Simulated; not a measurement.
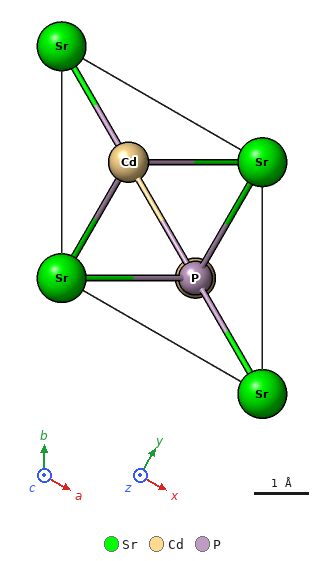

A scan of a crystal of SrCd2P2 (P-3m1): the cell is strained equally along x and y, with the atoms kept at their fractional coordinates. x, y and z are the Cartesian axes of the input. The picture shows the reference cell. A ball-and-stick model of the cell of the calculation, seen along the c axis.

Computed with DFT PBEsol, scalar-relativistic, plane waves, PAW. (plane-wave cutoff 420 eV; k-point mesh 9 × 9 × 4; occupations gaussian; smearing width 0.05 eV; no spin polarisation). Energies (free energies at the smearing named) are counted from the cell as listed in its source, which wasn't relaxed.

```
Sr Cd P
1.0
     4.35952    0.00000    0.00000
    -2.17976    3.77546    0.00000
     0.00000    0.00000    7.31153
Sr Cd P
1 2 2
Direct
  0.00000 0.00000 0.00000
  0.33333 0.66667 0.63487
  0.66667 0.33333 0.36513
  0.66667 0.33333 0.74567
  0.33333 0.66667 0.25433
```

**Predict the energy profile (the strain: −0.1500, −0.1125, −0.0750, −0.0375, 0.0000, 0.0375, 0.0750, 0.1125, 0.1312, 0.1500).**

```csv
strain,energy change (meV/atom)
−0.1500,691
−0.1125,316
−0.0750,103
−0.0375,8
0.0000,0
0.0375,52
0.0750,145
0.1125,263
0.1312,329
0.1500,397
```

The lowest computed point lies at the strain 0.00 (0 meV/atom). The unrelaxed reference is under a pressure of −2.3 GPa, which tilts the curve. The distortion keeps the space group P-3m1. At the strain −0.15 the cell of the drawing goes a 4.360 → 3.706 Å, b 4.360 → 3.706 Å. The band gap on the mesh, 0.64 eV in the reference, closes at −0.15, 0.1125, 0.1312, 0.15.

As a plot:

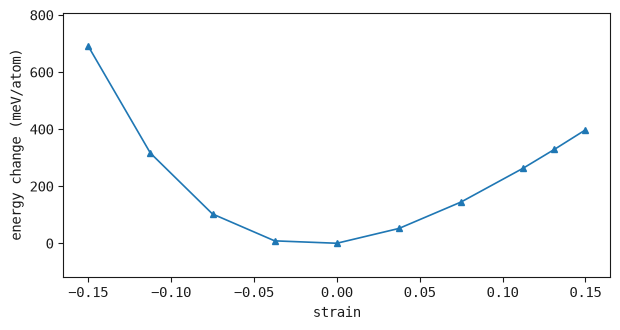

Time and hardware: 10 of the runs behind this (PBEsol single point; inputs of 5 atoms) took 3.4 to 6.5 s of wall time each (median 5.1 s), on one thread (processor not recorded). The program was a development build.
